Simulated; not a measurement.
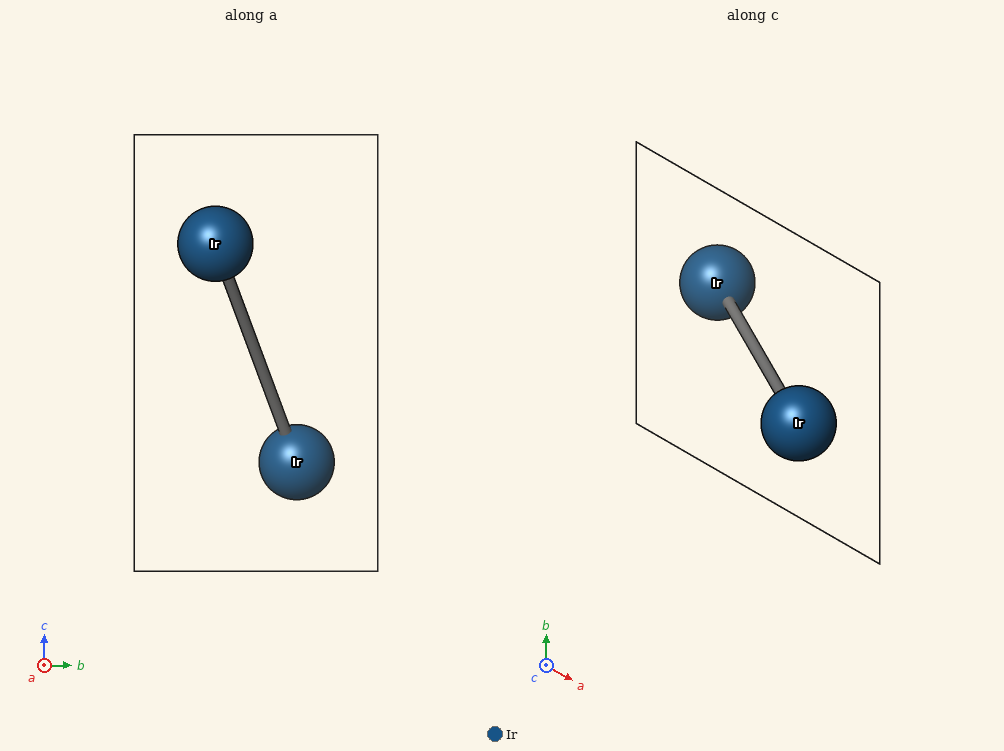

We look at a ball-and-stick model of the crystal along the a axis and along the c axis. The parallelepiped is the simulation cell.

Input used:
```yaml
crystal:
  lattice:
    - [2.8339192314, 0.0, 0.0]
    - [-1.4169596157, 2.4542460467, 0.0]
    - [0.0, 0.0, 4.39535565]
  atoms:
    - { symbol: Ir, position: [0.6666666667, 0.3333333333, 0.75] }
    - { symbol: Ir, position: [0.3333333333, 0.6666666667, 0.25] }
basis:
  ecutwfc: 420
kpoints:
  mp_grid: { grid: [18, 18, 12] }
hamiltonian:
  xc: pbesol
scf:
  occupations: { method: gaussian, width: 0.15 }
output:
  forces: true
  stress: true
  eigenvalues: true
```
Run as:
```sh
dft run input.yaml --threads 1 --pin off --max-ram 2560MiB --backend cpu --events-out ev --progress --plain --runs-dir out
```

Level of theory and settings: DFT PBEsol, scalar-relativistic, plane waves, PAW, an energy cutoff of 420 eV, the zone sampled with 18×18×12 points, Gaussian smearing of 0.15 eV, no spin polarisation.

**What is the band gap, if any?**

A metal: bands cross the Fermi level.

**Which way would the volume go on relaxing?**

The computed pressure is -24.0 GPa (stretched: it would shrink). The stress isn't hydrostatic: its largest component is 27.7 GPa in size.

The model was built from a structure listed in the Materials Project. The cell was then strained or its atoms displaced on purpose. The program was used for an electronic-structure calculation on it.

At this level of theory the cell isn't at rest (stretched, at -24 GPa), so its distances can differ from those at equilibrium, the more so the softer the solid.

Run time: the PBEsol single point behind this (2 atoms in its input) took 5.3 s of wall time on one thread of AMD EPYC 7R13 (Zen 3), with a peak memory of 0.45 GiB. The host was shared with other jobs. The program was a development build.
